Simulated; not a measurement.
System: Cu, space group I4/mmm (No. 139).

Structure:
```yaml
crystal:
  lattice:
    - [-1.44279, -1.44279, -1.37608]
    - [-1.44279, -1.44279, 1.37608]
    - [-8.65676, 8.65676, 0.00000]
  atoms:
    - { symbol: Cu, position: [0.50000, 0.50000, 0.08332] }
    - { symbol: Cu, position: [0.00000, 0.00000, 0.91665] }
    - { symbol: Cu, position: [0.50000, 0.50000, 0.41665] }
    - { symbol: Cu, position: [0.00000, 0.00000, 0.24998] }
    - { symbol: Cu, position: [0.50000, 0.50000, 0.74998] }
    - { symbol: Cu, position: [0.00000, 0.00000, 0.58332] }
```

Computed with an electronic-structure code: rigid opening of a crystal across a plane by lengthening cell vector c along the normal, one cut a cell, unrelaxed, by plane-wave density functional theory with PAW datasets, free energies less that of the undisturbed cell; scalar-relativistic. Level: r2SCAN, no spin polarisation.

- wave cutoff: 500 eV
- k mesh: 20×20×4
- occupations: Gaussian
- smearing width: 0.15 eV
- k shift: (0, 0, 0) (mesh steps)
- start: as given
- height of the cut: 0 (fraction of cell vector c)

What does the calculation give for the separation energy and traction against opening? The opening takes the values −0.30, 0.00, 0.25, 0.50, 1.00, 1.50, 2.00, 3.00, 6.00 Å.

The energy levels off at about 3190 mJ/m², the work of separating the two rigid halves, or 1600 mJ/m² for each new face on average. The energy rises on both sides of the starting structure, which is therefore the lowest of these points. The separation energy is 831.5 mJ/m² at opening −0.30 Å and 3193.4 mJ/m² at 6.00 Å; the lowest computed point is at opening 0.00 Å (0.0 mJ/m²), and no other minimum shows. The traction goes from −65.21 GPa at opening −0.30 Å to 0.01 GPa at 6.00 Å, not monotonically, with a high of 22.63 GPa at 0.50 Å. The greatest sampled traction is 22.6 GPa.

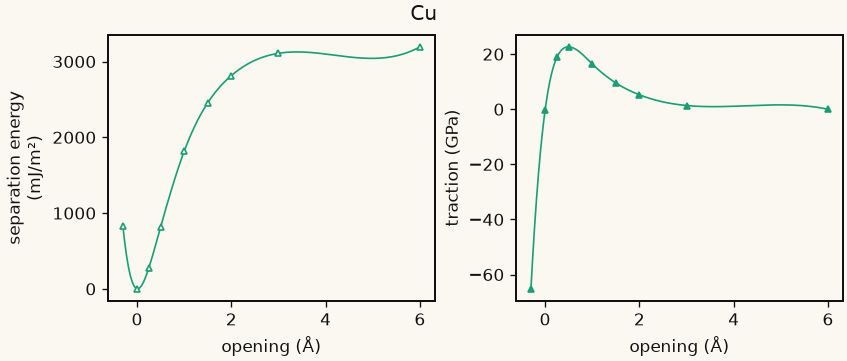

Keep in mind: reference crystal is not relaxed.

Time and hardware: 9 of the runs behind this (r2SCAN single point; inputs of 6 atoms) took 1.7 to 2.7 min of wall time each (median 2.1 min), on 2 threads of Arm Neoverse V2 or Intel Xeon Platinum 8259CL (Skylake/Cascade Lake). Launch command: `dft run input.yaml --threads 2 --pin off --max-ram 5120MiB --backend cpu --events-out ev --progress --plain --runs-dir out`. The hosts were shared with other jobs. The program was a development build.
